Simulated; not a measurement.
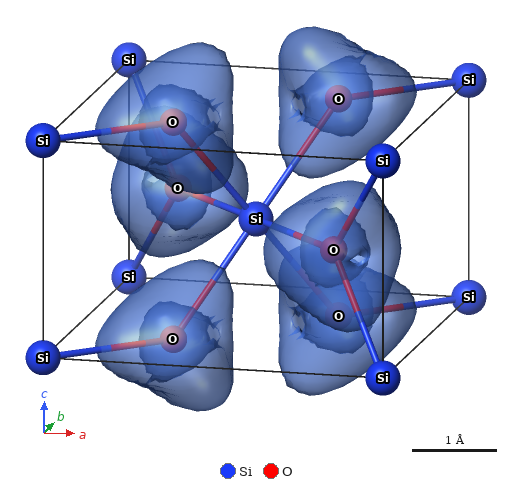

*SiO2. Isosurface of the ELF at 0.75 (blue), seen slightly off an axis. Core shells and regions of very low density are left out. Sticks mark near contacts.*

Space group P4₂/mnm; a cell that goes back to a database of computed crystals (as listed there, or changed since), not necessarily the ambient phase.

Theory: Kohn-Sham DFT of a periodic cell, r2SCAN, built-in PAW.

**What do the ELF domains correspond to?**

The ELF exceeds this value in four regions on O in which the atom's valence shell and bonds are merged, counted in one cell of 6 atoms. Regions shared between cells count once. Along the contacts the grid gives the following. Si–O (1.76 Å): the ELF peaks at about 0.85 between the atoms. Si–O (1.81 Å): the ELF peaks at about 0.90 between the atoms.

**Metal or insulator at this level of theory?**

It is gapped, with a Kohn–Sham gap of 6.5 eV on the k-point mesh, an upper bound to the gap of this method.

Run time: the r2SCAN cell relaxation behind this (6 atoms in its input) took 25 s of wall time on 2 threads of AMD EPYC 7R13 (Zen 3), with a peak memory of 0.52 GiB. The host was shared with other jobs. The program was a development build.
